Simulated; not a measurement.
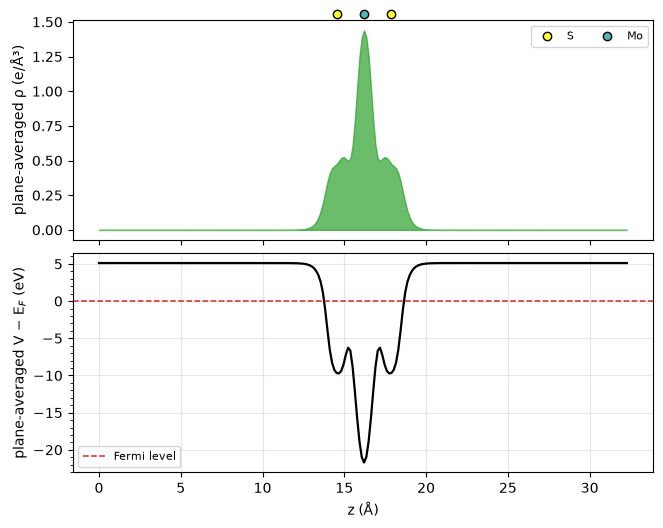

Figure 1: MoS2 (slab). Plane average of the electrostatic potential (local pseudopotential plus Hartree) felt by an electron and of the valence pseudo-density across the slab. Circles mark the heights of the atoms.

Changed on purpose from its base cell (biaxial strain -0.040, atoms relaxed); computed without spin polarisation.

Level of theory: DFT PBE+D3(BJ), scalar-relativistic, plane waves, PAW.

The density is the valence pseudo-density of a PAW calculation; it isn't the true density close to the nuclei.

Input

```
crystal:
  lattice:
    - [3.0102552425, 0.0, 0.0]
    - [-1.5051276213, 2.6069575119, 0.0]
    - [0.0, 0.0, 32.4115723039]
  atoms:
    - { symbol: S, position: [0.0, 0.0, 0.4503774699] }
    - { symbol: Mo, position: [0.6666666667, 0.3333333333, 0.5] }
    - { symbol: S, position: [0.3333333333, 0.6666666667, 0.5496225301] }
  periodic: [true, true, false]
basis:
  ecutwfc: 420
kpoints:
  mp_grid: { grid: [18, 18, 1] }
  band_path:
    path:
      - [0, 0, 0]
      - [0.5, 0, 0]
      - [0.3333333333333, 0.3333333333333, 0]
      - [0, 0, 0]
    npoints: 8
hamiltonian:
  xc: pbe
  dispersion: d3bj
scf:
  occupations: { method: gaussian, width: 0.1 }
output:
  forces: true
  stress: true
  eigenvalues: true
  write_density: true
  write_potential: true
  elf: true
  volumetric_format: npy
relax:
  adjacent_minimum: "off"
  f_tol: 0.01
  max_steps: 40
```

Run with:

```sh
dft run input.yaml --threads 2 --pin off --max-ram 5120MiB --backend cpu --events-out ev --progress --plain --runs-dir out
```

How far below the vacuum level is the Fermi level?

Answer. The potential is flat in the vacuum, 5.12 eV above the Fermi level; this is the work function, the same on both faces.

What are the slab's thickness and the vacuum gap?

Answer. The outermost nuclei are 3.3 Å apart, in 3 atomic planes; the rest of the cell's height, 29.1 Å, is vacuum.

The PBE+D3(BJ) relaxation behind this (3 atoms in its input) took 22 s (wall time) on 2 threads of AMD EPYC 7R43 (Zen 3), with a peak memory of 0.61 GiB. The host was shared, so the time is rough. The program was a development build.
